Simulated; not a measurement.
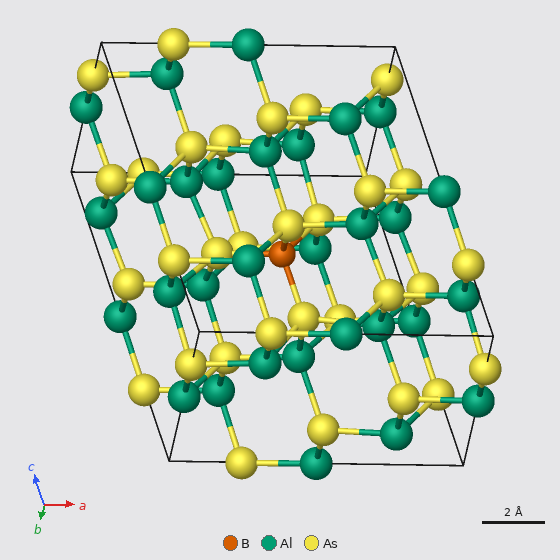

Ball-and-stick model, viewed from a general direction. The edges of the supercell are marked. The host is AlAs, in a cell of 32 sites, and the cell is neutral.

### What defect is present?

Boron on an aluminium site (a substitutional impurity). It is bonded to four As in a tetrahedral arrangement at about 2.2 Å.

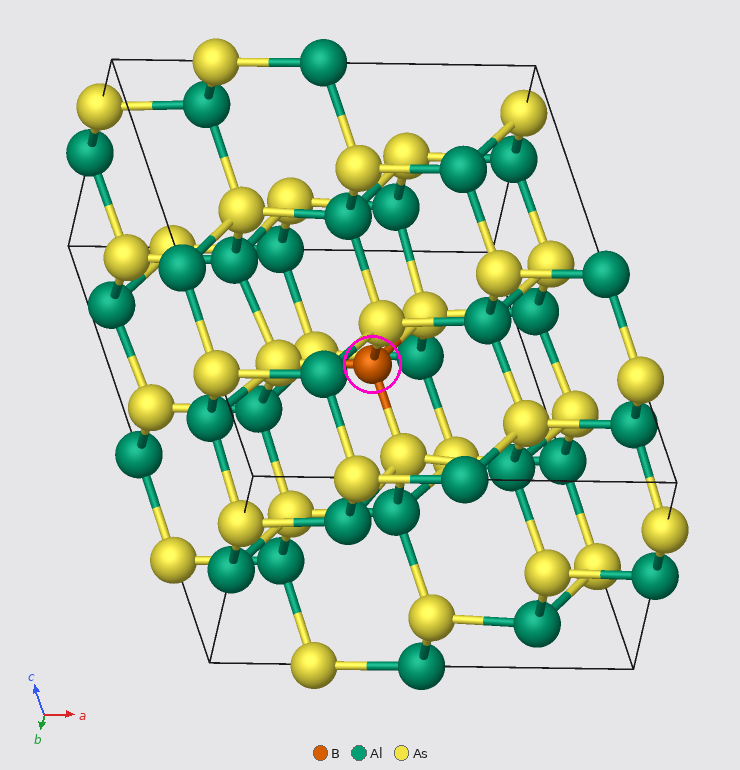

The same cell with a ring at the defect's site.

The atoms were relaxed in the host's cell with the program, DFT PBE, scalar-relativistic, plane waves, PAW.

Cost: the PBE relaxation behind this (32 atoms in its input) took 93 s (wall time) on 4 threads of Arm Neoverse V2, with a peak memory of 2.5 GiB. The machine was shared, so the time is rough. The program was a development build.
